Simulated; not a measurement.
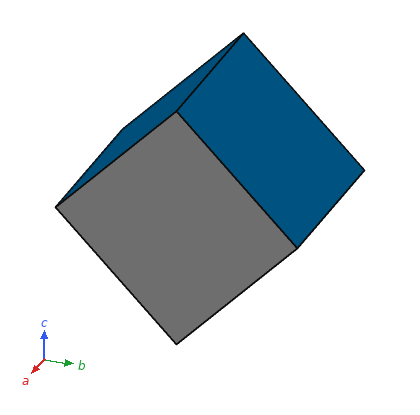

The shape was computed with the Donnay–Harker form of the Bravais–Friedel law: planes with larger spacing d grow more slowly and so show as larger faces; centring, glide planes and screw axes halve or divide d. Faces of one form share a colour. Cell of BaTiO3: space group Amm2 (No. 38), a = 3.963 Å, b = 5.715 Å, c = 5.748 Å, α = 90.00°, β = 90.00°, γ = 90.00°. Origin: a calculation's input that goes back to an entry of the Crystallography Open Database (an earlier step may have relaxed or displaced it). Forms under 0.4 % of the area are left out. Forms are taken in the Laue class: a face and its opposite count as one form.

> Which form is which colour?

blue: {011} (d = 4.05 Å, 67 % of the area); grey: {100} (d = 3.96 Å, 33 % of the area).

Cost: the HSE06 single point behind this (5 atoms in its input) needed 48 s (wall time) on 4 threads (processor not recorded). The program was a development build.
